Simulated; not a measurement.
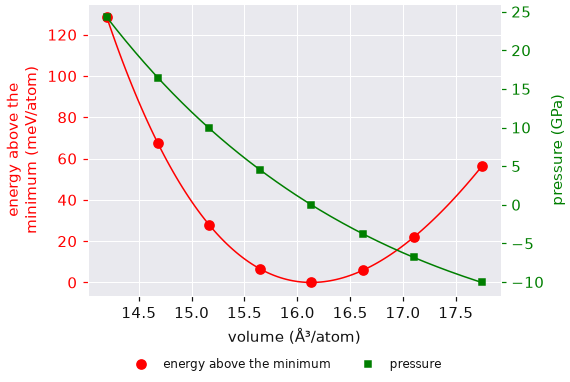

The plot gives the computed energy above the minimum and pressure against volume for GePd, space group Pnma (No. 62).

The given structure:
```
CELL_PARAMETERS angstrom
5.79775 0.00000 0.00000
0.00000 3.54324 0.00000
0.00000 0.00000 6.28260
ATOMIC_POSITIONS crystal
Ge 0.81443 0.75000 0.57696
Ge 0.18557 0.25000 0.42304
Ge 0.68557 0.25000 0.07696
Ge 0.31443 0.75000 0.92304
Pd 0.99681 0.75000 0.19107
Pd 0.00319 0.25000 0.80893
Pd 0.50319 0.25000 0.69107
Pd 0.49681 0.75000 0.30893
```

Method: third-order Birch-Murnaghan fit to density functional energies at scaled volumes of the given relaxed cell, shape and atoms relaxed at each volume (as far as symmetry leaves them free); energies count from the fitted minimum; plane waves with PAW datasets, Γ-centred k mesh. Level: r2SCAN, no spin polarisation.

```json
{"setting": "wave cutoff", "value": "500 eV"}
{"setting": "k mesh", "value": "6×10×6"}
{"setting": "occupations", "value": "Gaussian"}
{"setting": "smearing width", "value": "0.1 eV"}
```

Q: Give the fitted equation-of-state parameters.

A: A third-order Birch–Murnaghan fit gives V0 = 16.13 Å³/atom, B0 = 136 GPa and B′ = 5.2.

Q: How does the pressure vary with volume?

A: It falls from 24.27 GPa at volume 14.197 Å³/atom to −10.06 GPa at 17.746 Å³/atom, and changes sign near 16.13 Å³/atom.

Q: Is there a gap?

A: No, the levels on the k mesh show a metal at every point.

Wall times with 8 atoms in the input, where recorded: r2SCAN cell relaxation, 2.6 min; r2SCAN fixed-volume relaxation (7 runs), 2.1 to 3 min each. They ran on 2 threads of virtual AMD Turin (Zen 5). Launch command: `dft run input.yaml --threads 2 --pin off --max-ram 5120MiB --backend cpu --events-out ev --progress --plain --runs-dir out`. Each time covers all that its run computed. The hosts were shared with other jobs. The program was a development build.
